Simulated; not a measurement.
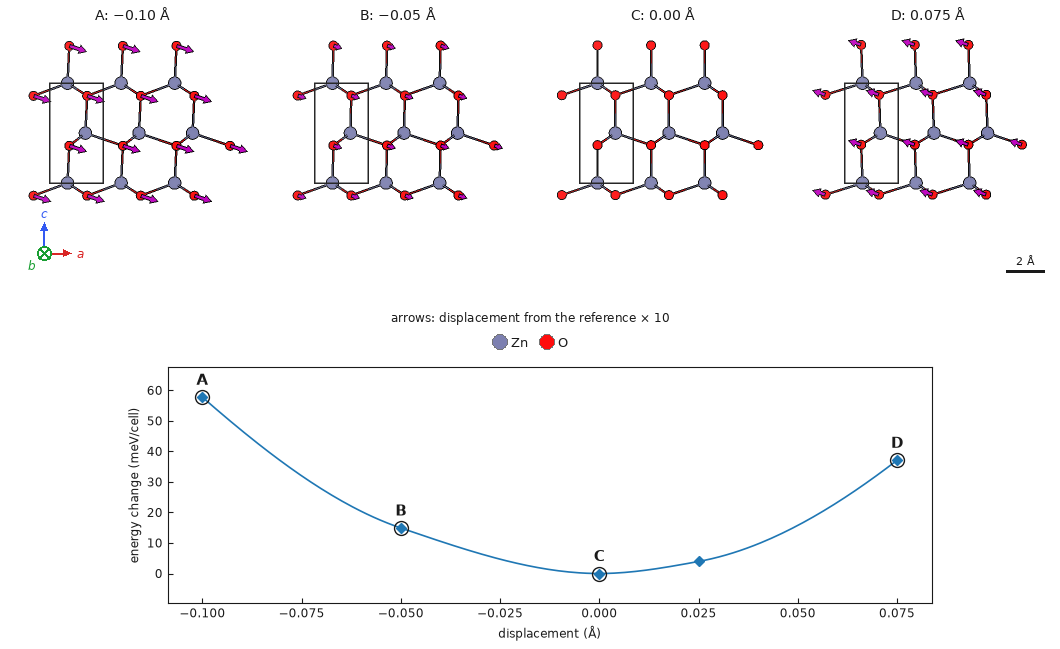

A scan of solid ZnO (P6_3mc): the whole O sublattice is shifted rigidly, towards the nearest copy of atom 2 (Zn) at 1.999 Å, all else fixed. The lettered frames are marked on the plot. A ball-and-stick model of the cell of the calculation, repeated 3 × 3 × 1 with one cell outlined, seen along the b axis. Purple arrows: displacements from the reference.

These are results of an electronic-structure code, DFT PBE, scalar-relativistic, plane waves, PAW, not measurements. Set-up: plane-wave cutoff 420 eV; k-point mesh 12 × 12 × 6; occupations gaussian; smearing width 0.05 eV; no spin polarisation. Energies (free energies at the smearing named) are counted from the relaxed crystal.

> What does the scan show?

The lowest computed point lies at the displacement 0.00 Å (0.0 meV/cell). At the ends of the scan the energy is 57.7 meV/cell (−0.10 Å) and 37.1 meV/cell (0.075 Å). A fit over the points gives a curvature at zero of about 12 eV/Å² per cell. At the highest point the shortest interatomic distance is 1.92 Å, against 2.00 Å in the reference. The distortion takes the space group from P6_3mc to Cm.

Run times: 5 of the runs behind this (PBE single point; inputs of 4 atoms) took 5.9 to 26 s of wall time each (median 16 s), on one thread of Intel Xeon Platinum 8488C (Sapphire Rapids). The hosts were shared, so the times are rough. The program was a development build.
